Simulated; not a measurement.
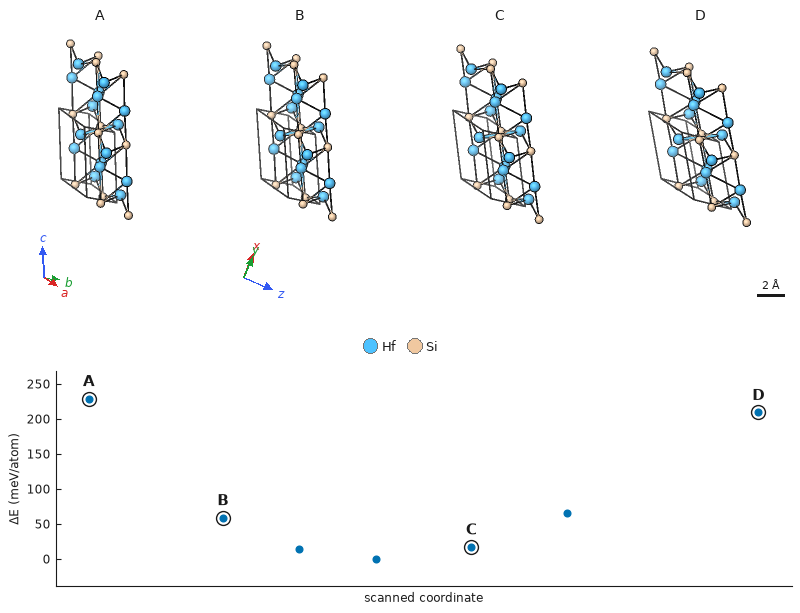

Frames of a one-coordinate scan of solid Hf2Si (I4/mcm). x, y and z are the Cartesian axes of the input. The picture is a ball-and-stick view of the cell of the calculation, repeated 2 × 1 × 2 with one cell outlined, seen slightly off an axis.

The calculation used an electronic-structure code, DFT r2SCAN, scalar-relativistic, plane waves, PAW. Set-up: plane-wave cutoff 500 eV; k-point mesh 14 × 14 × 14; occupations gaussian; smearing width 0.15 eV; no spin polarisation. Energies (free energies at the smearing named) are counted from the relaxed crystal.

Q: Which coordinate changes from frame to frame?

A: The ratio of the cell's length along z to its lengths across, counted as 1 for the reference, is changed at fixed volume (a c/a path), with the atoms kept at their fractional coordinates. In the frames the relative ratio is 0.85 (A), 0.92 (B), 1.05 (C), 1.20 (D). The lowest computed point lies at the relative ratio 1.00 (0.0 meV/atom). The distortion keeps the space group I4/mcm. At the relative ratio 1.20 the cell of the drawing goes a 5.309 → 5.250 Å, b 5.309 → 5.250 Å, c 5.309 → 5.250 Å, α 103.7° → 108.0°, β 103.7° → 108.0°, γ 121.8° → 112.5°.

Timing: 7 of the runs behind this (r2SCAN single point; inputs of 6 atoms) needed 84 s to 2 min of wall time each (median 91 s), on one thread of AMD EPYC 9R45 (Zen 5). Launch command: `dft run input.yaml --threads 1 --pin off --max-ram 2560MiB --backend cpu --events-out ev --progress --plain --runs-dir out`. The hosts were shared, so the times are rough. The program was a development build.
